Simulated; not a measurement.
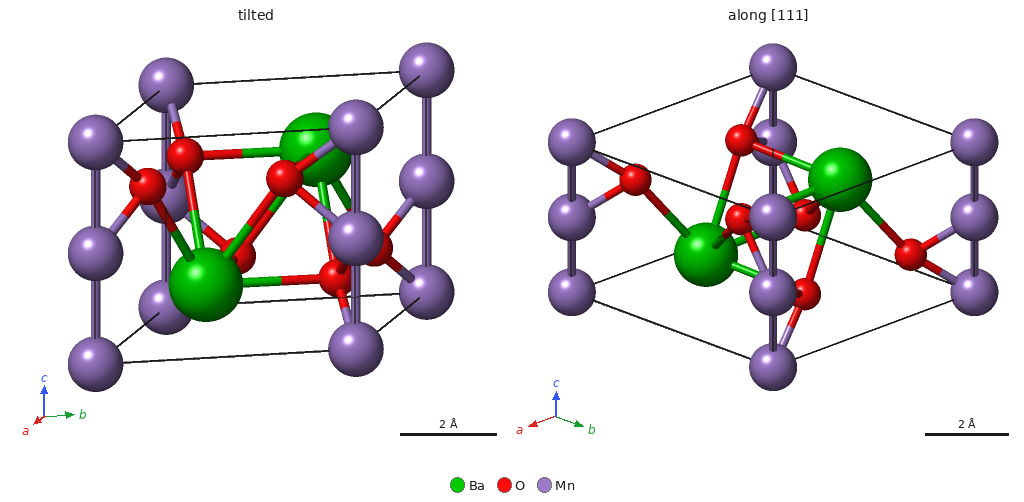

Ball-and-stick representation of a periodic structure, projected slightly off an axis and along [111]. The edges of the conventional unit cell are marked.

Notes on the structure:

The compound is BaMnO$_{3}$. The symmetry is that of P6_3/mmc (No. 194), on a primitive hexagonal lattice. The cell has 10 atoms, namely 2 Ba, 2 Mn, 6 O. The Ba atoms are each bonded to twelve O in an anticuboctahedral arrangement at about 2.8 to 2.9 Å. O bonds to four Ba and two Mn in a distorted octahedral arrangement (about 2.8 to 2.9 Å to Ba, 1.9 Å to Mn). Mn is linked to six O and two Mn (about 1.9 Å to O, 2.4 Å to Mn). With all bonds counted the structure is a three-dimensional framework. Leaving out the bonds to Ba, what remains is MnO3 chains along [001].

About the cell: it is a structure as deposited in the Crystallography Open Database, scaled to 96.8 % of the listed volume, and it is unrelaxed. It was the input of a calculation with the program.

At this level of theory the cell isn't at rest (compressed, at 5 GPa and force components up to 1.3 eV/Å), so its distances can differ from those at equilibrium, the more so the softer the solid.

Time and hardware: the run behind this (10 atoms in its input) took 47 s on 2 threads of Intel Xeon 6975P-C (Granite Rapids). Command: `dft run input.yaml --threads 2 --pin off --max-ram 5120MiB --backend cpu --events-out ev --progress --plain --runs-dir out`. The host was shared with other jobs. The program was a development build.
